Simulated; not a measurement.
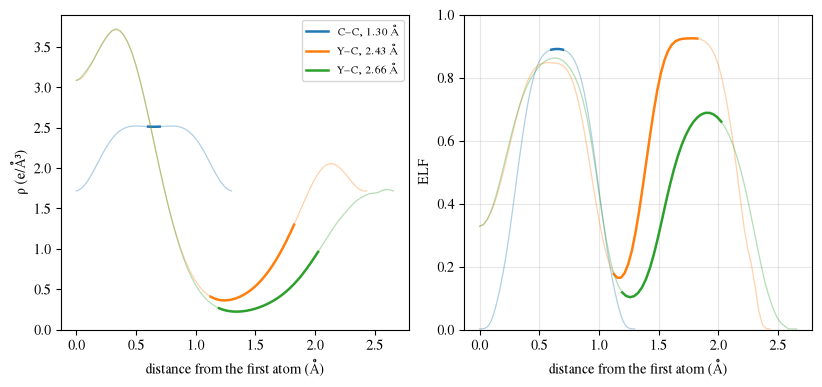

*YC2. Valence electron density and ELF along straight lines between neighbouring atoms. Thin, pale parts lie inside the atomic spheres.*

Space group I4/mmm; computed without spin polarisation.

Method: DFT PBE+D3(BJ), scalar-relativistic, plane waves, PAW.

The density is the valence pseudo-density of a PAW calculation; it isn't the true density close to the nuclei.

Input

```
crystal:
  lattice:
    - [-1.83855, 1.83855, 3.0941]
    - [1.83855, -1.83855, 3.0941]
    - [1.83855, 1.83855, -3.0941]
  atoms:
    - { symbol: "Y", position: [0.0, 0.0, 0.0] }
    - { symbol: C, position: [0.3951, 0.3951, 0.0] }
    - { symbol: C, position: [0.6049, 0.6049, 0.0] }
basis:
  ecutwfc: 420
kpoints:
  mp_grid: { grid: [14, 14, 14] }
hamiltonian:
  xc: pbe
  dispersion: d3bj
scf:
  occupations: { method: gaussian, width: 0.1 }
output:
  forces: true
  stress: true
  eigenvalues: true
  write_density: true
  write_potential: true
  elf: true
  volumetric_format: npy
relax:
  adjacent_minimum: "off"
  f_tol: 0.02
  max_steps: 70
  cell: { stress_tol: 0.1 }
```

Run with:

```sh
dft run input.yaml --threads 2 --pin off --max-ram 5120MiB --backend cpu --events-out ev --progress --plain --runs-dir out
```

Below, planes, directions and counts refer to the conventional cell (a = 3.64 Å, b = 3.64 Å, c = 6.16 Å, α = 90.00°, β = 90.00°, γ = 90.00°).

The fields are those of the relaxed geometry.

> What can be read from the curves?

C–C (1.30 Å): the density is about 2.5 e/Å³ at the midpoint; the ELF peaks at about 0.90 between the atoms.
Y–C (2.43 Å): ρ is about 0.36 e/Å³ halfway; the ELF peaks at about 0.90 in the valence shell of C, 0.6 Å from its nucleus, and is about 0.20 at the midpoint: no shared electron pair shows on this line.
Y–C (2.66 Å): ρ is about 0.22 e/Å³ halfway; the ELF peaks at about 0.70 in the valence shell of C, 0.7 Å from its nucleus, and drops to about 0.10 between the two atoms: no localised pair shows between them.

The PBE+D3(BJ) cell relaxation behind this (3 atoms in its input) needed 22 s of wall time on 2 threads of Intel Xeon Platinum 8259CL (Skylake/Cascade Lake), with a peak memory of 0.51 GiB. The host was shared with other jobs. The program was a development build.
